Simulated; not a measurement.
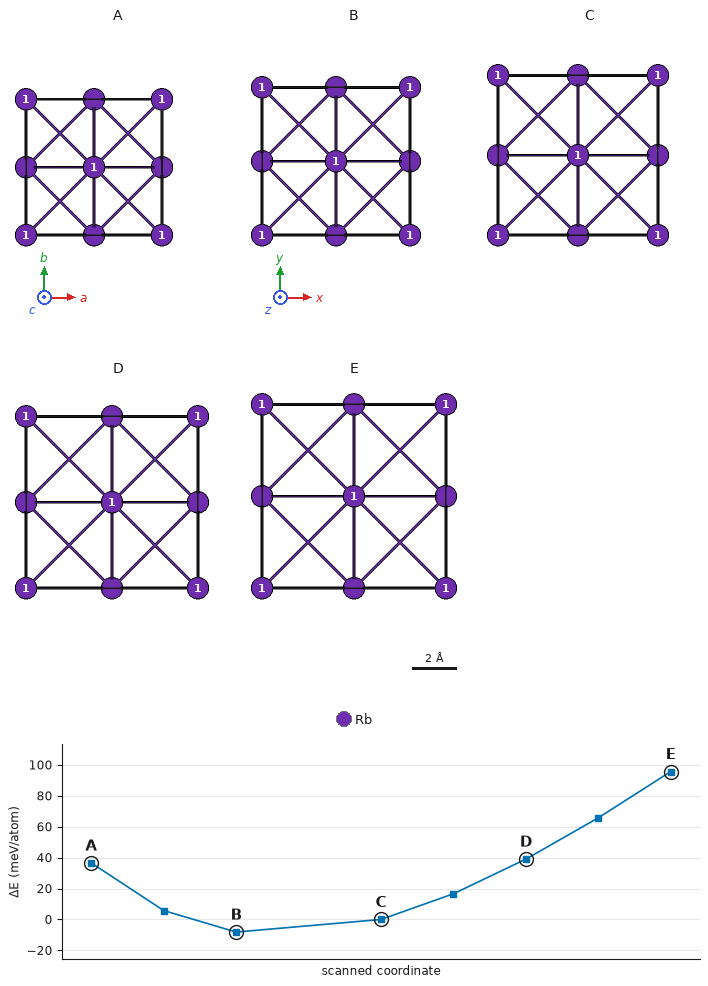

A scan of solid Rb (Fm-3m) along one coordinate. x, y and z are the Cartesian axes of the input. Style: ball-and-stick. Shown: the conventional cell (4 times the calculation's cell), along the c axis. Lengths and directions refer to the drawn axes.

All numbers below come from DFT PBE+D3(BJ), scalar-relativistic, plane waves, PAW. Set-up: plane-wave cutoff 420 eV; k-point mesh 12 × 12 × 12; occupations gaussian; smearing width 0.15 eV; no spin polarisation. Energies (free energies at the smearing named) are counted from the cell as listed in its source, which wasn't relaxed.

Q: What is being scanned?

A: The cell is strained equally along x and y, with the atoms kept at their fractional coordinates. In the frames the strain is −0.15 (A), −0.075 (B), 0.00 (C), 0.075 (D), 0.15 (E). Of the computed points the lowest is at the strain −0.075, −8.1 meV/atom. At the ends of the scan the energy is 36.6 meV/atom (−0.15) and 95.7 meV/atom (0.15). The distortion takes the space group from Fm-3m to I4/mmm. At the strain −0.15 the cell of the drawing goes a 7.280 → 6.188 Å, b 7.280 → 6.188 Å.

Time and hardware: 8 of the runs behind this (PBE+D3(BJ) single point) needed 3.7 to 9.5 s of wall time each (median 8.4 s), on one thread (processor not recorded). Launch command: `dft run input.yaml --threads 1 --pin off --max-ram 1228MiB --backend cpu --events-out ev --progress --plain --runs-dir out`. The program was a development build.
